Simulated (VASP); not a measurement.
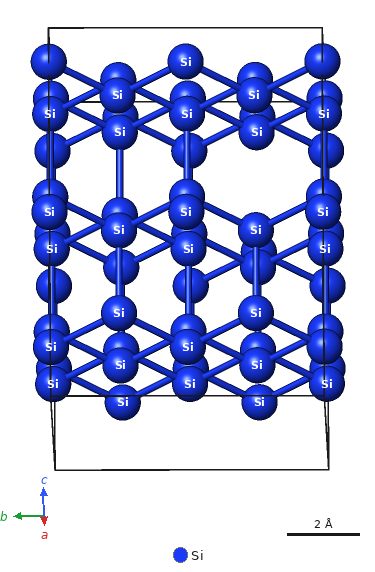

Starting structure of a defect cell of composition Si. The picture is a ball-and-stick view of the conventional cell (2 times the calculation's cell) (origin shifted), seen from a free direction. Lengths and directions refer to the drawn axes.

The run lets the atoms move in a fixed cell.

All numbers below come from Kohn-Sham DFT of a periodic cell, PBEsol, VASP PAW PBE potentials, recommended in VASP 6.6.1.

The input:
```
SYSTEM = Si
ALGO = Normal
EDIFF = 1E-5
EDIFFG = -0.03
ENCUT = 350
GGA = PS
IBRION = 2
ISIF = 2
ISMEAR = 0
ISPIN = 2
KPAR = 4
LASPH = .True.
LCHARG = .False.
LORBIT = 11
LREAL = Auto
LWAVE = .False.
MAGMOM = 0 0 0 0 0 0 0 0 0 0 0 0.75 0.75 0.75 0 0 0 0 0 0.75 0 0 0
NELECT = 91.0
NELM = 120
NSW = 40
PREC = Accurate
SIGMA = 0.03
```

Command:
```bash
cat potpaw_PBE.64/Si/POTCAR > POTCAR
mpirun -np 4 vasp_std > vasp.out
```

The structure:
```
Si
1.0
     0.00000    8.15550    8.15550
     5.43700    0.00000    5.43700
     5.43700    5.43700    0.00000
Si
23
Direct
  0.00000 0.00000 0.50000
  0.00000 0.50000 0.00000
  0.00000 0.50000 0.50000
  0.33333 0.00000 0.00000
  0.33333 0.00000 0.50000
  0.33333 0.50000 0.00000
  0.33333 0.50000 0.50000
  0.66667 0.00000 0.00000
  0.66667 0.00000 0.50000
  0.66667 0.50000 0.00000
  0.66667 0.50000 0.50000
  0.08333 0.12500 0.12500
  0.08333 0.12500 0.62500
  0.08333 0.62500 0.12500
  0.08333 0.62500 0.62500
  0.41667 0.12500 0.12500
  0.41667 0.12500 0.62500
  0.41667 0.62500 0.12500
  0.41667 0.62500 0.62500
  0.75000 0.12500 0.12500
  0.75000 0.12500 0.62500
  0.75000 0.62500 0.12500
  0.75000 0.62500 0.62500
```

What does the optimiser find from here?

The largest moves, 0.29 Å, are those of Si atoms. The cell stays as it was. Near-neighbour distances that change, for instance: Si–Si 2.354 → 2.390 Å, Si–Si 2.354 → 2.323 Å, Si–Si 2.354 → 2.345 Å. Among the angles between lasting bonds that change: Si–Si–Si 109.5° → 91.9°, Si–Si–Si 109.5° → 116.6°, Si–Si–Si 109.5° → 102.5°. After 24 geometry steps the energy has fallen by 0.174 eV per cell of the calculation. The largest force component goes from 0.36 to 0.023 eV/Å.

The end point in the same view:

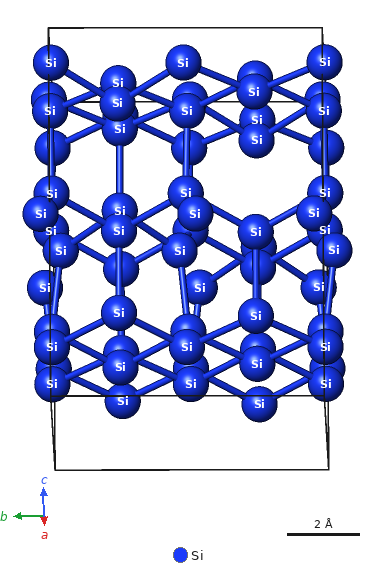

Limits of the set-up: the periodic images lie only 7.7 Å apart, so the values are limited by the cell's size.

Timing: the PBEsol relaxation behind this (23 atoms in its input) took 21 min (wall time) on 4 MPI ranks of Intel Xeon Platinum 8259CL (Skylake/Cascade Lake). The host was shared with other jobs, which can slow a run.
